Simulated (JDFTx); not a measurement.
## Geometry relaxation, with input and output: Nb₂AlC (part 4 of 4)

Continued. System: Nb₂AlC (P6₃/mmc, 8 atoms in the cell). Method: Kohn-Sham DFT of a periodic cell, LDA, PseudoDojo-SR-LDA-0.4.1-standard, no spin polarisation (JDFTx 1.7.0 (patched build)); cutoff 1115.67 eV, 5×5×1 k-mesh, fermi-dirac of 0.05 eV. The structure derives from a Materials Project entry.

Geometry of the input (Å; fractional positions):
```
3.1226  0.0000  0.0000
-1.5613  2.7042  0.0000
0.0000  0.0000  13.9381
Nb 0.3333  0.6667  0.4103
Nb 0.6667  0.3333  0.9103
Nb 0.6667  0.3333  0.5897
Nb 0.3333  0.6667  0.0897
Al 0.6667  0.3333  0.2500
Al 0.3333  0.6667  0.7500
C  0.0000  0.0000  0.5000
C  0.0000  0.0000  0.0000
```

**Trajectory as extended XYZ, continued**
```
8
Lattice="3.0748 0.0000 0.0000 -1.5374 2.6628 0.0000 0.0000 0.0000 13.7021" Properties=species:S:1:pos:R:3:forces:R:3 step=9 energy=-6703.88916
Nb    0.0000    1.7752    5.6187    0.0000   0.0000  -0.0142
Nb    1.5374    0.8876   12.4697    0.0000   0.0000  -0.0142
Nb    1.5374    0.8876    8.0834    0.0000   0.0000   0.0142
Nb    0.0000    1.7752    1.2324    0.0000   0.0000   0.0142
Al    1.5374    0.8876    3.4255    0.0000   0.0000   0.0000
Al    0.0000    1.7752   10.2766    0.0000   0.0000   0.0000
C     0.0000    0.0000    6.8510    0.0000   0.0000   0.0000
C     0.0000    0.0000    0.0000    0.0000   0.0000   0.0000
8
Lattice="3.0753 0.0000 0.0000 -1.5376 2.6633 0.0000 0.0000 0.0000 13.6958" Properties=species:S:1:pos:R:3:forces:R:3 step=10 energy=-6703.88918
Nb    0.0000    1.7755    5.6156    0.0000   0.0000  -0.0100
Nb    1.5376    0.8878   12.4635    0.0000   0.0000  -0.0100
Nb    1.5376    0.8878    8.0803    0.0000   0.0000   0.0100
Nb    0.0000    1.7755    1.2323    0.0000   0.0000   0.0100
Al    1.5376    0.8878    3.4240    0.0000   0.0000   0.0000
Al    0.0000    1.7755   10.2719    0.0000   0.0000   0.0000
C     0.0000    0.0000    6.8479    0.0000   0.0000   0.0000
C     0.0000    0.0000    0.0000    0.0000   0.0000   0.0000
8
Lattice="3.0752 0.0000 0.0000 -1.5376 2.6632 0.0000 0.0000 0.0000 13.6955" Properties=species:S:1:pos:R:3:forces:R:3 step=11 energy=-6703.88919
Nb    0.0000    1.7755    5.6149    0.0000   0.0000   0.0030
Nb    1.5376    0.8877   12.4627    0.0000   0.0000   0.0030
Nb    1.5376    0.8877    8.0806    0.0000   0.0000  -0.0030
Nb    0.0000    1.7755    1.2329    0.0000   0.0000  -0.0030
Al    1.5376    0.8877    3.4239    0.0000   0.0000   0.0000
Al    0.0000    1.7755   10.2716    0.0000   0.0000   0.0000
C     0.0000    0.0000    6.8478    0.0000   0.0000   0.0000
C     0.0000    0.0000    0.0000    0.0000   0.0000   0.0000
```

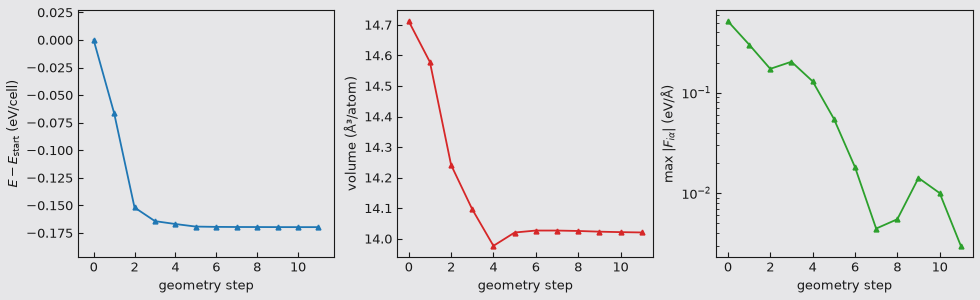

**Figure 1.** Progress of the relaxation, step by step (steps are counted from 0).

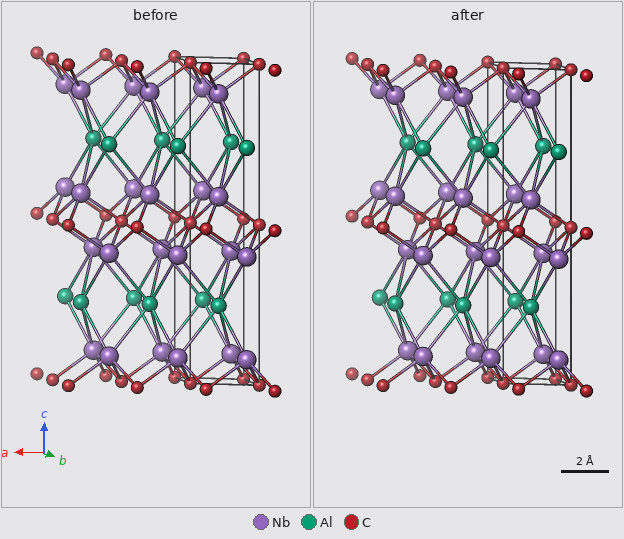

**Figure 2.** Before (left) and after (right) the relaxation, at one scale (ball-and-stick view of the cell of the calculation, repeated 3 × 2 × 1, seen at an oblique angle). After 11 geometry steps the energy has fallen by 0.170 eV per cell of the calculation. The largest force component goes from 0.52 to 0.003 eV/Å. The atoms keep their places relative to the cell (all moves are under 0.005 Å). The drawn cell changes as follows: a = b 3.123 → 3.075 Å (−1.5 %), c 13.938 → 13.696 Å (−1.7 %); the volume changes by −4.7 %. Among the contacts that change: Nb1–Al5 2.870 → 2.820 Å, Nb1–C7 2.194 → 2.162 Å. The space group stays P6_3/mmc (No. 194). (Atoms are counted from 1 in the order of the input.)

**Summary**

```tsv
quantity	value
outcome	converged
space group (tolerance 0.01 Å)	P6₃/mmc (194)
electrons treated	66
free energy	−6703.8892 eV
Fermi energy	15.154 eV
gap on the k-point mesh	none (metallic)
pressure	−0.01 GPa
final volume	112.17 Å³
largest force (length of the vector) at the end	0.003 eV/Å
final cell	a = 3.075 Å, b = 3.075 Å, c = 13.696 Å, α = 90.00°, β = 90.00°, γ = 120.00°
hardware	1 thread of Intel Xeon (Granite Rapids), 16 GiB of memory available, shared host
wall time	9.7 min
peak memory	0.27 GiB
```

Points of doubt noted for this run: coarse mesh.
